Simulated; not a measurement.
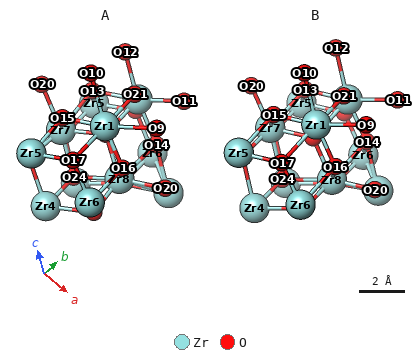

Two geometries of a defect cell of composition Zr$_{9}$O$_{16}$, drawn at one scale. One is the start of a relaxation, the other its converged end. The picture is a ball-and-stick view of the atoms within 4.2 Å of the atom that moves most (axes of the cell of the calculation), seen slightly off an axis.

Level of theory: DFT PBE, scalar-relativistic, plane waves, PAW. (plane-wave cutoff 420 eV; k-point mesh 2 × 2 × 2; occupations gaussian; smearing width 0.02 eV; no spin polarisation; atoms relaxed in a fixed cell; force threshold 0.02 eV/Å; at most 60 steps)

**Which one is relaxed?**

Structure A is the relaxed one. Case: Zr interstitial, charge +0, atoms relaxed. The largest moves, 0.20 Å, are those of O atoms. By element the largest moves are O 0.20 Å, Zr 0.14 Å. The lattice vectors keep their values. Some distances before and after: Zr–Zr 2.468 → 2.701 Å, O–Zr 2.038 → 2.243 Å, Zr–Zr 3.621 → 3.422 Å, O–Zr 2.431 → 2.252 Å. Bond angles that change, for instance: Zr–O–Zr 121.3° → 109.4°, Zr–O–Zr 60.9° → 69.9°, Zr–O–Zr 121.3° → 112.4°. Over 5 geometry steps the energy falls by 3.106 eV per cell of the calculation. Largest force component: 4.5 eV/Å at the start, 0.013 eV/Å at the end.

Limits of the set-up: the periodic images lie only 7.2 Å apart, so the values are limited by the cell's size.

The PBE relaxation behind this (25 atoms in its input) took 42 s of wall time on 4 threads of virtual AMD Turin (Zen 5), with a peak memory of 1.2 GiB. The command was `dft run input.yaml --threads 4 --pin off --max-ram 10240MiB --backend cpu --events-out ev --progress --plain --runs-dir out`. The host was shared, so the time is rough. The program was a development build.
